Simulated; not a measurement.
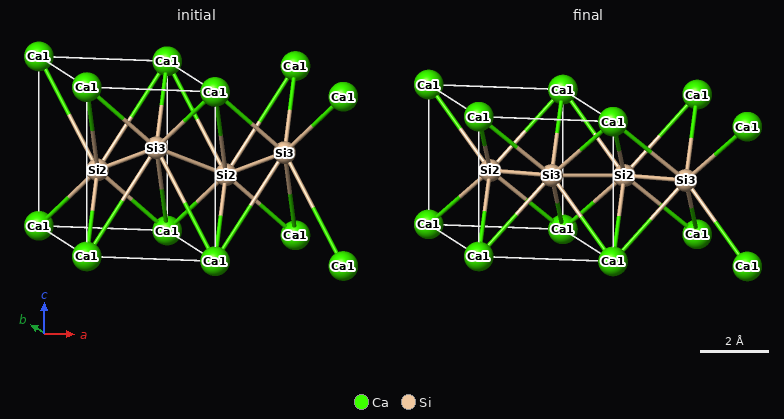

The structure of solid CaSi₂ (set up in P-3m1) (coarse preliminary run) before (left) and after (right) a relaxation, at one scale.

Style: ball-and-stick. Shown: the cell of the calculation, repeated 2 × 1 × 1 with one cell outlined, slightly off an axis.

Case: input drawn at random.

Theory: DFT LDA, scalar-relativistic, plane waves, PAW. Settings: plane-wave cutoff 420 eV; k-point mesh 3 × 3 × 2; occupations gaussian; smearing width 0.1 eV; no spin polarisation; cell and atoms relaxed; force threshold 0.005 eV/Å; at most 30 steps.

Describe what moved and what it gained.

Answer. The largest moves relative to the cell, 0.32 Å, are those of Si2 and Si3. Si3 goes along −c. Ca stays in place. The drawn cell changes as follows: a = b 3.850 → 4.029 Å (+4.7 %), c 5.200 → 4.293 Å (−17.4 %); the volume changes by −9.6 %. Some distances before and after: Ca1–Si2 3.831 → 3.243 Å, Si2–Si3 2.454 → 2.337 Å, Ca1–Si2 (another image) 3.044 → 3.090 Å. Among the angles between lasting bonds that change: Ca1–Si3–Si2 162.0° → 144.4°, Ca1–Si3–Si2 87.6° → 71.9°, Si2–Si3–Si2 103.3° → 119.1°. The space group stays P-3m1 (No. 164). After 10 accepted moves (13 points after the start) the energy has fallen by 149 meV per atom. With the target pressure of -3 GPa, the enthalpy E + pV changes by −110 meV per atom. Largest force component: 0.96 eV/Å at the start, 0.0002 eV/Å at the end. The pressure goes from −4.13 to −3.00 GPa. The line search rejected the trial step at point 6 of the run. At 2 points the geometry stayed and the basis and grid were re-selected for the new cell (energy shift of 0.2 meV per atom at most each time). The run took about 15 core-seconds on a shared host.

Limits of the set-up: the k-point mesh is coarse for a cell with partly filled bands.
